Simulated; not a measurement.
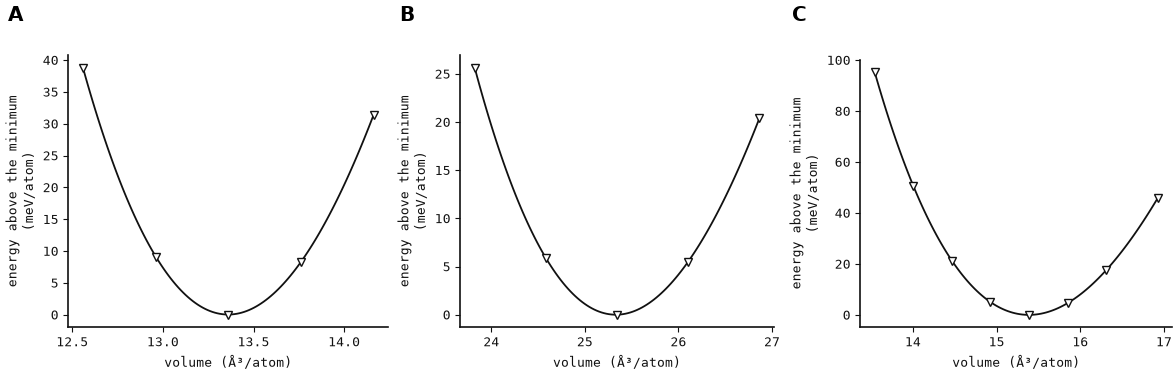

Each panel shows the energy above the minimum against volume for one of these solids: Si₂W, I4/mmm (No. 139); Te₂Au, P-3m1 (No. 164); TiAl₃, Pm-3m (No. 221).

How it was computed, with an electronic-structure code: third-order Birch-Murnaghan fit to density functional energies at scaled volumes of the given relaxed cell, shape and atoms relaxed at each volume (as far as symmetry leaves them free); energies count from the fitted minimum; plane waves with PAW datasets, Γ-centred k mesh. Level: PBEsol, no spin polarisation.

Match the panels to the solids.

A is Si₂W (energy above the minimum from 0.0 meV/atom to 38.8 meV/atom, V0 13.36 Å³/atom, B0 232 GPa); B is Te₂Au (energy above the minimum from 0.0 meV/atom to 25.6 meV/atom, V0 25.33 Å³/atom, B0 80 GPa); C is TiAl₃ (energy above the minimum from 0.0 meV/atom to 95.4 meV/atom, V0 15.39 Å³/atom, B0 112 GPa).

Run times: 18 of the runs behind this (inputs of 3 to 4 atoms) needed 3.4 s to 8.2 min of wall time each (median 42 s), on one thread of various Intel Xeon processors. The hosts were shared, and the program was a development build.
